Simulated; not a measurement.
## FeAgO$_{2}$: single-point calculation

- system: FeAgO$_{2}$ (R-3m, 4 atoms in the cell)
- method: DFT PBE+U, scalar-relativistic, plane waves, PAW, Ueff = 4 eV on Fe d, spin-polarised

The structure derives from an entry of the Crystallography Open Database. It belongs to a series of runs on one base structure; here: coarse mesh, to find the state of the open shells. Figures and captions count atoms from 1; the log counts them from 0 in places.

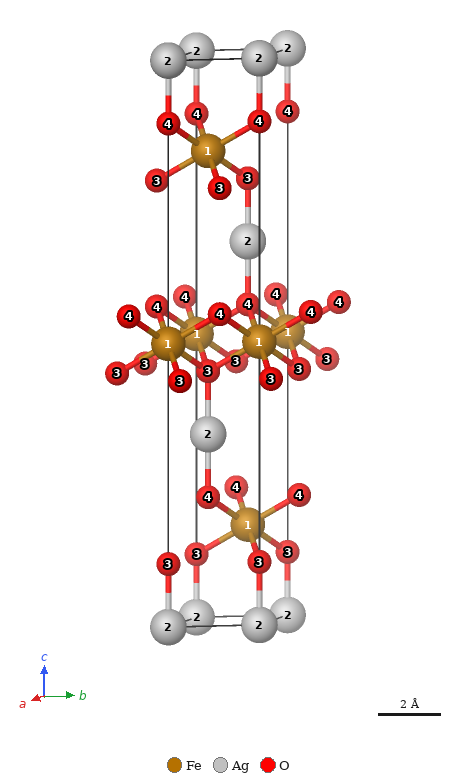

**Figure 1.** The input geometry (ball-and-stick view of the cell 3 times as large as that of the calculation, set on its symmetry axes, seen slightly off an axis; bonded neighbours outside the cell are drawn too; atoms are numbered from 1 in the order of the input). An atom can appear more than once, as a periodic image. Near neighbours in the periodic cell (some may lie outside the picture): Fe has 6 O at 2.04 Å; Ag has 2 O at 2.07 Å; O has 1 Ag at 2.07 Å and 3 Fe at 2.04 Å.

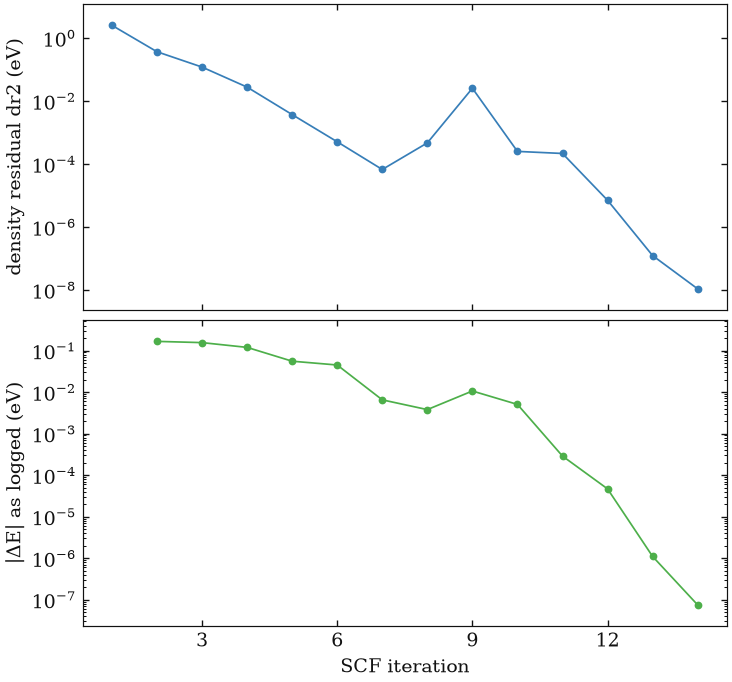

**Figure 2.** Convergence of the self-consistent field: density residual dr2 and size of the energy change against the SCF iteration. The residual falls unevenly and jumps up by a factor of two or more 2 times on the way down.

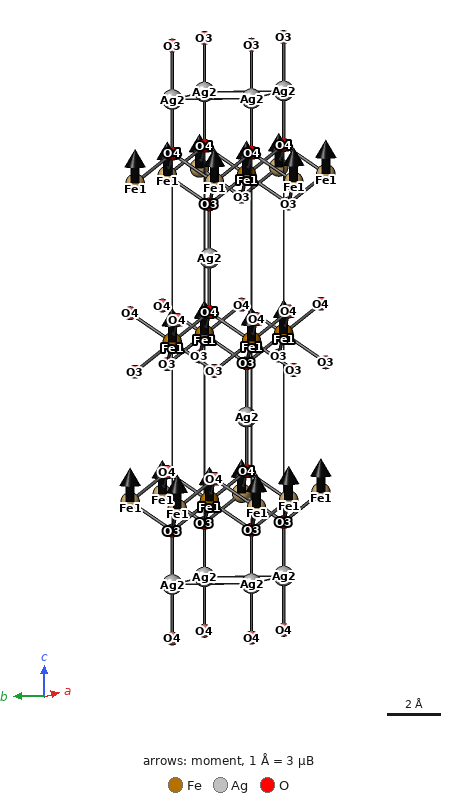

**Figure 3.** Magnetic moments of the sites as black arrows (ball-and-stick view of the cell 3 times as large as that of the calculation, set on its symmetry axes, seen at an oblique angle; neighbours outside the cell are drawn fainter; atoms are numbered from 1 in the order of the input); small moments hardly show. The run is collinear, so the axis drawn is arbitrary. Site moments: Fe1 (3.94 μB); O3, O4 (0.29 μB). They are counted near the atoms and needn't add up to the moment of the cell.

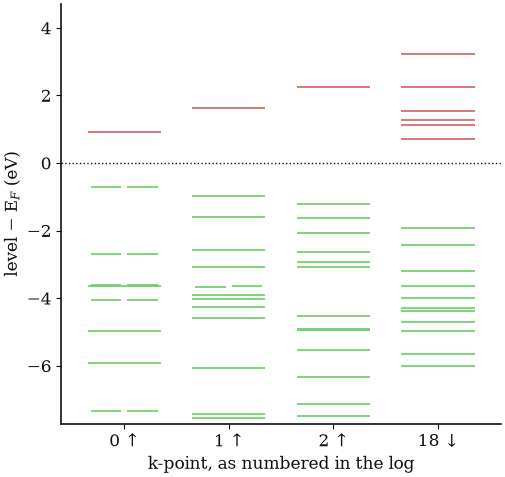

**Figure 4.** Kohn–Sham levels near the Fermi level (dotted) at the few k-points that the log prints; levels within 0.02 eV of each other stand side by side. Among these points the highest filled and lowest empty levels are 1.42 eV apart; the gap on the full mesh, 1.00 eV, has an edge at a point that isn't printed.

These pictures come from the run below.

Input
```yaml
crystal:
  lattice:
    - [1.5195507533, 0.8773130365, 6.1966711339]
    - [-1.5195507533, 0.8773130365, 6.1966711339]
    - [0.0, -1.754626073, 6.1966711339]
  atoms:
    - { symbol: Fe, position: [0.5, 0.5, 0.5], spin: 5.0 }
    - { symbol: Ag, position: [0.0, 0.0, 0.0] }
    - { symbol: O, position: [0.1112, 0.1112, 0.1112] }
    - { symbol: O, position: [0.8888, 0.8888, 0.8888] }
basis:
  ecutwfc: 420
  ecutrho_ratio: 4
kpoints:
  mp_grid: { grid: [5, 5, 5] }
hamiltonian:
  xc: pbe
  hubbard: { sites: [{ species: Fe, l: d, u_eff: 4.0 }] }
scf:
  occupations: { method: gaussian, width: 0.05 }
output:
  forces: true
  stress: true
  eigenvalues: true
  populations: true
  hubbard: { sites: [{ species: Fe, l: d }] }
magnetization:
  spin_polarized: true
```

Run as:
```bash
dft run input.yaml --threads 4 --pin off --max-ram 9216MiB --backend cpu --events-out ev --progress --plain --runs-dir out
```

What the program printed
```
Warning: where an SCF of this run starts from atoms to list the orders of its open shells, Fe (site 0, from 0) starts with 4.00 μB on its 3d shell, in the place of the 5.00 μB that the deck gives it: its open shells can hold no more by Hund's first rule. To start from spheres of the given moment, type scf.initial_density.shell_occupations: []
basis.fft_grid_basis auto: the FFT boxes are laid along the combinations [[1, 0, -1], [0, 1, -1], [0, 0, 1]] of the cell's own vectors, 3.039, 3.039 and 6.440 Å long. The dense box has 24×24×45 points. Along the cell's own vectors, as sized, it would have 45×45×45, 3.52 times as many. Of the 12 symmetry operations that the crystal satisfies within crystal.symmetry.tolerance (time reversal apart; of a slab, those that keep its plane) the dense box along the cell's own vectors carries 12, and the one as laid loses 8 of those. basis.fft_grid_basis: typed keeps the cell's own vectors: state it where this run's energies or levels are differenced outside the engine with another run's, or held beside a run that keeps those vectors.
Fe: projections on atomic orbitals take those of the free atom [Ne] 3s2 3p6 3d6 4s2, of charge +0.00 (hamiltonian.pseudopotentials.projection_atoms); the dataset's partial waves leave at most 1.1e-6 of an orbital's norm unspanned inside its sphere
Ag: projections on atomic orbitals take those of the free atom [Ar 3d10] 4s2 4p6 4d10 5s1, of charge +0.00 (hamiltonian.pseudopotentials.projection_atoms); the dataset's partial waves leave at most 1.2e-5 of an orbital's norm unspanned inside its sphere
O: projections on atomic orbitals take those of the free atom [He] 2s2 2p4, of charge +0.00 (hamiltonian.pseudopotentials.projection_atoms); the dataset's partial waves leave at most 1.9e-8 of an orbital's norm unspanned inside its sphere
Engine: dft, x86_64-unknown-linux-gnu
Pseudopotentials: kind: paw
Pseudopotential: Fe, paw, valence charge 16, recommended cutoff 420 eV (normal), Fe.paw
Pseudopotential: Ag, paw, valence charge 19, recommended cutoff 420 eV (normal), Ag.paw
Pseudopotential: O, paw, valence charge 6, recommended cutoff 420 eV (normal), O.paw
Functional definition: PBE
  parameter kappa = 0.804
  parameter beta = 0.06672455060314922
  exchange = pbe_x(kappa = kappa, mu = beta*pi^2/3)
  correlation = pbe_c(beta = beta)
Crystal: 4 atoms, lattice volume = 49.565 Å³
Basis set: ecut = 420 eV, 951 PW (Γ), FFT grids on a1−a3, a2−a3, a3, exchange–correlation on 48×48×90 points (8 copies of the dense FFT grid, shifted against one another)
Bands: 32, of which v1, the nominal top of the filled ones, is band 24 counted from 1 (23 counted from 0)
Symmetry: 12 space group operations
Space group: R-3m (ITA 166), of the structure as read, at distance tolerance 3.7e-5 Å
Magnetic group: BNS 166.97 (UNI 1327), of the structure as read, at distance tolerance 3.7e-5 Å
k-points: 19 of 125
Non-local potential: Fe, projectors of the file, l = 0: 3, l = 1: 2, l = 2: 3, l = 3: 1
Non-local potential: Ag, projectors of the file, l = 0: 3, l = 1: 2, l = 2: 2, l = 3: 1
Non-local potential: O, projectors of the file, l = 0: 2, l = 1: 2, l = 2: 1
PAW form: soft (Blöchl's): semilocal exchange-correlation on the pseudo side does not see the compensation charge
PAW one-centre angular grid: Fe, 590 points (default); XC on 64 Gauss nodes
PAW one-centre angular grid: Ag, 590 points (default); XC on 64 Gauss nodes
PAW one-centre angular grid: O, 110 points (default); XC on 64 Gauss nodes
Initial density: superposition of atomic densities (chi_scale 0.1, normalization cell, long waves kept (reshape's long-wave potential 0.59 eV rms))
Starting moments: Σ|m| = 5 μB on 1 of 4 sites
Initial wavefunctions: pseudopotential atomic-orbital guess
Functional: x = pbe(κ = 0.804, μ = 0.2195149727645171), c = pbe(β = 0.06672455060314922)
SCF iter   1: F=—  HF=-13202.350705 eV  |F-HF|=—  |Δ(HF+E_count)|=         —  Δρ=3.71e-2 (↑3.00e-2 ↓3.71e-2)  dr2=2.52e0  dr2_m=1.45e-1  M=5.000 μB ∫|m|=5.000 μB  β_m=0.30  ethr=3.10e-3  ⟨swp⟩=5.7  Hψ=4470  notcnv=0  defer=6
preconditioner: auto → none  [insulator: Δε(μ)=0.301 eV  Ē_g=13.300 eV  σ=0.050 eV  W_gap=1.00  n_scr=16 (ndim 8)  ℏωp=29.4 eV  f_vac=0.000  D(μ)=0.00/eV (n_scr^D=0)  ε∞_Penn≈5.9]
SCF iter   2: F=—  HF=-13202.184665 eV  |F-HF|=—  |Δ(HF+E_count)|=   1.66e-1  Δρ=3.24e-2 (↑2.05e-2 ↓3.24e-2)  dr2=3.65e-1  dr2_m=1.95e-1  M=5.000 μB ∫|m|=5.000 μB  β_m=0.30  ethr=3.10e-3  ⟨swp⟩=2.5  Hψ=1953  notcnv=0  defer=111
SCF iter   3: F=—  HF=-13202.340042 eV  |F-HF|=—  |Δ(HF+E_count)|=   1.55e-1  Δρ=1.75e-2 (↑1.63e-2 ↓1.75e-2)  dr2=1.19e-1  dr2_m=7.85e-2  M=5.000 μB ∫|m|=5.000 μB  β_m=0.30  ethr=7.76e-4  ⟨swp⟩=2.0  Hψ=2001  notcnv=0  defer=111
SCF iter   4: F=—  HF=-13202.459503 eV  |F-HF|=—  |Δ(HF+E_count)|=   1.19e-1  Δρ=1.67e-2 (↑9.75e-3 ↓1.67e-2)  dr2=2.75e-2  dr2_m=7.00e-2  M=5.000 μB ∫|m|=5.000 μB  β_m=0.30  ethr=2.54e-4  ⟨swp⟩=2.2  Hψ=1838  notcnv=0  defer=111
SCF iter   5: F=—  HF=-13202.514822 eV  |F-HF|=—  |Δ(HF+E_count)|=   5.53e-2  Δρ=9.95e-3 (↑8.79e-3 ↓9.95e-3)  dr2=3.69e-3  dr2_m=3.75e-2  M=5.000 μB ∫|m|=5.000 μB  β_m=1.00  ethr=5.86e-5  ⟨swp⟩=2.0  Hψ=1996  notcnv=0  defer=111
SCF iter   6: F=—  HF=-13202.559608 eV  |F-HF|=—  |Δ(HF+E_count)|=   4.48e-2  Δρ=2.35e-3 (↑1.76e-3 ↓2.35e-3)  dr2=5.05e-4  dr2_m=1.73e-3  M=5.000 μB ∫|m|=5.000 μB  β_m=0.30  ethr=7.85e-6  ⟨swp⟩=2.0  Hψ=2268  notcnv=0  defer=111
SCF iter   7: F=—  HF=-13202.566094 eV  |F-HF|=—  |Δ(HF+E_count)|=   6.49e-3  Δρ=1.85e-3 (↑1.85e-3 ↓1.64e-3)  dr2=6.67e-5  dr2_m=1.35e-3  M=5.000 μB ∫|m|=5.000 μB  β_m=0.30  ethr=1.07e-6  ⟨swp⟩=2.0  Hψ=2037  notcnv=0  defer=111
Mixer restart at iter 7: flushing history
spin-set hold released at iteration 7 (site moments contracting): the magnetisation degrees of freedom join the quasi-Newton model from the next iteration; the mixer history was flushed
SCF iter   8: F=—  HF=-13202.569878 eV  |F-HF|=—  |Δ(HF+E_count)|=   3.78e-3  Δρ=2.16e-3 (↑1.43e-3 ↓2.16e-3)  dr2=4.66e-4  dr2_m=1.41e-3  M=5.000 μB ∫|m|=5.000 μB  β_m=0.65  ethr=1.42e-7  ⟨swp⟩=2.0  Hψ=1981  notcnv=0  defer=111
SCF iter   9: F=—  HF=-13202.580513 eV  |F-HF|=—  |Δ(HF+E_count)|=   1.06e-2  Δρ=4.46e-3 (↑2.90e-3 ↓4.46e-3)  dr2=2.53e-2  dr2_m=4.14e-4  M=5.000 μB ∫|m|=5.001 μB  β_m=0.40  ethr=1.42e-7  ⟨swp⟩=3.2  Hψ=3085  notcnv=0  defer=111  recentre
SCF iter  10: F=—  HF=-13202.575476 eV  |F-HF|=—  |Δ(HF+E_count)|=   5.04e-3  Δρ=1.17e-3 (↑6.34e-4 ↓1.17e-3)  dr2=2.50e-4  dr2_m=3.49e-4  M=5.000 μB ∫|m|=5.001 μB  β_m=0.57  ethr=1.42e-7  ⟨swp⟩=3.0  Hψ=3069  notcnv=0  defer=111
SCF iter  11: F=—  HF=-13202.575763 eV  |F-HF|=—  |Δ(HF+E_count)|=   2.87e-4  Δρ=4.43e-4 (↑2.79e-4 ↓4.43e-4)  dr2=2.15e-4  dr2_m=1.65e-5  M=5.000 μB ∫|m|=5.001 μB  β_m=0.48  ethr=1.42e-7  ⟨swp⟩=2.1  Hψ=2015  notcnv=0  defer=111
SCF iter  12: F=—  HF=-13202.575717 eV  |F-HF|=—  |Δ(HF+E_count)|=   4.66e-5  Δρ=8.53e-5 (↑8.53e-5 ↓5.62e-5)  dr2=7.02e-6  dr2_m=1.38e-6  M=5.000 μB ∫|m|=5.001 μB  β_m=0.42  ethr=1.42e-7  ⟨swp⟩=2.0  Hψ=1979  notcnv=0  defer=111
SCF iter  13: F=—  HF=-13202.575716 eV  |F-HF|=—  |Δ(HF+E_count)|=   1.10e-6  Δρ=2.92e-5 (↑1.50e-5 ↓2.92e-5)  dr2=1.23e-7  dr2_m=2.03e-7  M=5.000 μB ∫|m|=5.001 μB  β_m=0.43  ethr=1.49e-8  ⟨swp⟩=2.1  Hψ=1507  notcnv=0  defer=111
SCF iter  14: F=-13202.575716 eV  HF=-13202.575716 eV  |F-HF|=3.48e-8  |Δ(HF+E_count)|=   7.48e-8  Δρ=1.37e-5 (↑1.32e-5 ↓1.37e-5)  dr2=1.08e-8  dr2_m=7.75e-8  M=5.000 μB ∫|m|=5.001 μB  ethr=2.13e-10  ⟨swp⟩=9.1  Hψ=4929  notcnv=0
SCF 1 converged in 14 iterations: F = -13202.575716 eV  dr2 = 1.08e-8
  greatest PAW one-centre occupation: 1.002 electrons in one spin orbital (limit 2), on the Fe atom at site 0 (counted from 0), in its partial waves of l = 1
SCF converged after 14 iterations
Magnetization: 5.0000 μB (26.0000 up, 21.0000 down)
Absolute magnetization: 5.0007 μB (∫|ρ↑−ρ↓|, with the PAW one-centre terms)
Spin contamination: 0.0044 ħ² per cell (⟨S²⟩ above its minimum at these occupations)
Per-site moments (μB) at R_I (Å): [(3.9376488764873203, 0.8395093187460118), (0.03903303423096174, 0.8527239147359774), (0.29127675068779235, 0.8395093187460118), (0.2912767506877915, 0.8395093187460123)]
Free energy (F): -13202.575716 eV
Harris-Foulkes:  -13202.575716 eV  (|F-HF|=3.48e-8)
Internal energy: -13202.575716 eV  (E = F + TS)
E sigma→0 (E₀):  -13202.575716 eV
Fermi energy:    12.278002 eV
--- Per-component energies (eV) ---
  E_band       = -649.204829
  E_kinetic    = 1210.960743
  E_local      = -5782.864748  (includes V_loc(G=0)·N_el)
  E_nonlocal   = 403.272666
  E_hartree    = 2438.705477
  E_xc         = -445.889966
  E_vxc        = -569.053023  (∫ρ·V_xc dr)
  E_hubbard    = 1.304031  (on-site DFT+U / exact-exchange correction)
  E_vhub       = -9.011505  (the Hubbard potential's part of the band-sum identity)
  E_paw        = -5584.819839  (= ΣΔE_a)
  E_vpaw       = -779.926641  (= ΣTr[D̂ρ^β])
  E_aug_tail   = 0.005673  (compensation charges beyond the density's cutoff)
  E_ewald      = -5443.249753
  E_smearing   = -0.000000  (= −TS)
  E_closure    = 0.000000  (closes the sum)
  Σ components = -13202.575716   (vs F -13202.575716, Δ=0.00e0)
--- Forces (eV/Å), atoms counted from 1 ---
  atom   1  Fe    -0.00000000     0.00000000    -0.00000000
  atom   2  Ag    -0.00000000    -0.00000000     0.00000000
  atom   3  O      0.00000000     0.00000000    -0.06456285
  atom   4  O      0.00000000    -0.00000000     0.06456285
  max |Σ_I F_I| component: 4.16e-17 eV/Å
--- Stress (GPa, compression-positive) ---
        6.114392       0.000000       0.000000
        0.000000       6.114392       0.000000
       -0.000000       0.000000       7.470461
  P = ⅓ Tr σ = 6.5664 GPa (65.664 kbar)
--- Band table (eV; the first three rows and the last of 38) ---
  k-point 0 ↑: bands = ["-79.9387", "-79.2622", "-45.9607", "-45.8529", "-45.8529", "-42.8112", "-42.6918", "-42.6918", "-7.6530", "-6.2040", "3.0905", "3.6755", "3.6755", "4.9324", "4.9324", "6.3462", "7.2944", "8.2103", "8.2103", "8.6453", "8.6748", "8.6748", "9.5932", "9.5932", "11.5678", "11.5678", "13.1942", "17.4950", "18.8655", "22.8143", "27.1754", "27.1754"]
  k-point 1 ↑: bands = ["-79.9373", "-79.2604", "-45.9589", "-45.8665", "-45.8562", "-42.8087", "-42.7150", "-42.6978", "-7.3256", "-6.2761", "3.4835", "3.7342", "3.9321", "4.7388", "4.8408", "6.2108", "7.6840", "8.0161", "8.2664", "8.3672", "8.6111", "8.6274", "9.1971", "9.7052", "10.6787", "11.3019", "13.9106", "18.7701", "19.7514", "23.9158", "24.4942", "24.8973"]
  k-point 2 ↑: bands = ["-79.9357", "-79.2574", "-45.9558", "-45.8883", "-45.8615", "-42.8046", "-42.7526", "-42.7075", "-6.7099", "-6.4152", "3.4532", "4.1020", "4.4404", "4.8004", "5.1485", "5.9367", "6.7458", "7.3377", "7.3658", "7.7465", "9.1979", "9.3433", "9.6377", "10.2055", "10.6388", "11.0658", "14.5403", "18.8631", "20.5171", "22.3012", "23.1819", "24.6070"]
  k-point 18 ↓: bands = ["-79.2256", "-74.9519", "-42.7615", "-42.6859", "-42.6687", "-41.0617", "-41.0131", "-40.9995", "-6.6820", "-5.8309", "6.2573", "6.6289", "7.3185", "7.5658", "7.8889", "7.9961", "8.2839", "8.6515", "9.0882", "9.8483", "10.3440", "12.9877", "13.4111", "13.5586", "13.8074", "14.5178", "15.4951", "18.1413", "21.8248", "23.5648", "24.6453", "26.6689"]
Occupation matrices written to [file]
--- Löwdin populations: 4 sites ---
  site symbol       q [e]    m [muB]
     0     Fe     14.3812     4.1015
     1     Ag     18.4534     0.0610
     2      O      6.9714     0.4031
     3      O      6.9714     0.4031
  spilling = 0.004740 (of n_electrons = 47.000000)
--- Occupation matrices: 1 shell (run DFT+U table (all-electron-ortho-atomic); ε = 6.77e-3) ---
  Fe0 d_3D: site group D3d (-3m)
  Fe0 d_3D up     Tr n = 4.9801  λ = 0.993 0.993 0.997 0.998 0.998  [5× z2 0.20 Eg(0.80)]
  Fe0 d_3D dn     Tr n = 0.8297  λ = 0.064 0.083 0.083 0.300 0.300  [z2 1.00 A1g(1.00) | 2× x2-y2 0.30 Eg(1.00) | 2× xz 0.30 Eg(1.00)]
  Tr n, λ and their labels are of the run-group-symmetrised matrices; stabiliser: 12 of 24 elements of G0×{1,Θ} (closed), max defect 1.7e-15 at τ = 1.4e-3
```

File populations.tsv
```
# site	symbol	l	j	q_up	q_dn
# orbitals = lowdin
# n_electrons = 47.000000
# spilling = 0.004740
# projection_atom_Fe: [Ne] 3s2 3p6 3d6 4s2
# projection_atom_Ag: [Ar 3d10] 4s2 4p6 4d10 5s1
# projection_atom_O: [He] 2s2 2p4
0	Fe	0_3S	-	0.995170	0.995597
0	Fe	0_4S	-	0.264109	0.239459
0	Fe	1_3P	-	2.998733	2.998612
0	Fe	2_3D	-	4.983320	0.906154
1	Ag	0_4S	-	0.997044	0.997000
1	Ag	0_5S	-	0.383641	0.350400
1	Ag	1_4P	-	2.998616	2.998102
1	Ag	2_4D	-	4.877896	4.850652
2	O	0_2S	-	0.936243	0.903957
2	O	1_2P	-	2.750984	2.380175
3	O	0_2S	-	0.936243	0.903957
3	O	1_2P	-	2.750984	2.380175
```

Summary

- outcome: converged
- space group (tolerance 0.01 Å): R-3m (166)
- electrons treated: 47
- free energy: −13202.5757 eV
- Fermi energy: 12.278 eV
- gap on the k-point mesh: 1.00 eV
- net moment of the cell: 5.00 μB
- integrated absolute moment: 5.00 μB
- pressure: 6.57 GPa
- largest force (length of the vector): 0.065 eV/Å
- hardware: 4 threads of AMD EPYC (Zen 5), 16 GiB of memory available, shared host
- wall time: 1.3 s (CPU time 4.3 s)
- peak memory: 0.48 GiB

The cell is under a pressure of 6.6 GPa at this level, so it is not at its equilibrium volume.
